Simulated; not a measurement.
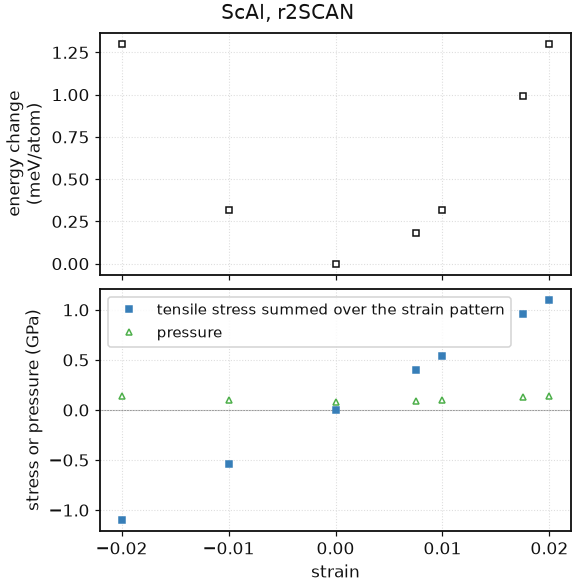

The plot gives the computed energy change, tensile stress summed over the strain pattern and pressure against strain for ScAl, space group Pm-3m (No. 221).

Starting cell:
```xyz
2
Lattice="3.3691 0.0000 0.0000 0.0000 3.3691 0.0000 0.0000 0.0000 3.3691" Properties=species:S:1:pos:R:3 pbc="T T T"
Sc    1.6845    1.6845    1.6845
Al    0.0000    0.0000    0.0000
```

How it was computed, with an electronic-structure code: homogeneous strain of a crystal along one Voigt pattern with engineering shear, fractional coordinates fixed, by plane-wave density functional theory with PAW datasets, free energies less that of the undisturbed cell, pressure positive in compression; scalar-relativistic. Level: r2SCAN, no spin polarisation.

```csv
setting,value
wave cutoff,500 eV
k mesh,18×18×18
occupations,Gaussian
smearing width,0.15 eV
k shift,"(0, 0, 0) (mesh steps)"
start,relaxed
strain pattern,"(1, -1, 0, 0, 0, 0) (xx yy zz yz xz xy with engineering shear)"
```

The points at strain −0.015, −0.005, 0.01 and 0.02 follow from computed ones by symmetry.

The points at strain −0.0150, −0.0050, 0.0050, 0.0125 and 0.0150 are left out of the plot. What values does the calculation give there?

| strain | energy change (meV/atom) | tensile stress summed over the strain pattern (GPa) | pressure (GPa) |
| --- | --- | --- | --- |
| −0.0150 | 0.72 | −0.815 | 0.115 |
| −0.0050 | 0.08 | −0.265 | 0.083 |
| 0.0050 | 0.08 | 0.265 | 0.083 |
| 0.0125 | 0.50 | 0.675 | 0.104 |
| 0.0150 | 0.72 | 0.815 | 0.115 |

Run times: 8 of the runs behind this (r2SCAN single point; inputs of 2 atoms) took 3.8 to 21 s of wall time each (median 18 s), on one thread of AMD EPYC 9R45 (Zen 5). Launch command: `dft run input.yaml --threads 1 --pin off --max-ram 2560MiB --backend cpu --events-out ev --progress --plain --runs-dir out`. The hosts were shared, and the program was a development build.
